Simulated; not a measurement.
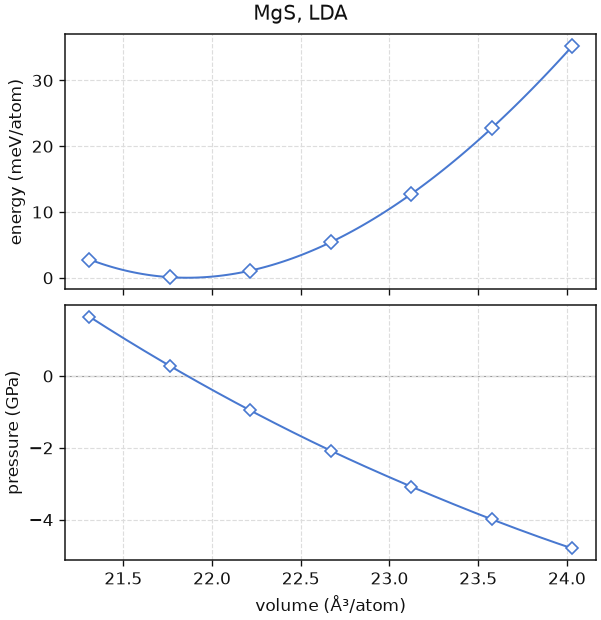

Figure. Energy and pressure against volume for MgS, space group P6_3mc (No. 186).

A third-order Birch–Murnaghan fit gives V0 = 21.86 Å³/atom, B0 = 61.5 GPa and B′ = 4.1. The energy is 2.78 meV/atom at volume 21.31 Å³/atom and 35.23 meV/atom at 24.03 Å³/atom; the lowest computed point is at volume 21.76 Å³/atom (0.08 meV/atom), in a single well. The pressure falls from 1.65 GPa at volume 21.31 Å³/atom to −4.80 GPa at 24.03 Å³/atom, and changes sign near 21.87 Å³/atom.

Method: plane-wave DFT, no spin polarisation; energies at scaled volumes of the given cell, shape and fractions fixed, counted from the fit's minimum, third-order Birch-Murnaghan fit. Level: LDA.

k mesh 8×8×4; occupations Fermi–Dirac; smearing width 0.05 eV; potentials built-in PAW; wave cutoff 420 eV; density cutoff 1680 eV.

Cell as given: a = 4.035 Å, b = 4.035 Å, c = 6.432 Å, α = 90.00°, β = 90.00°, γ = 120.00°; 4 atoms.

Caveats: the atomic fractions, and in a volume scan the shape, are frozen while scaling, which makes layered, chain and framework solids too stiff.

Timing: a run of the LDA equation of state behind this (4 atoms in its input) needed 17 s of wall time on 2 threads of AMD EPYC 7R43 (Zen 3). The host was shared, so the time is rough. The program was a development build.
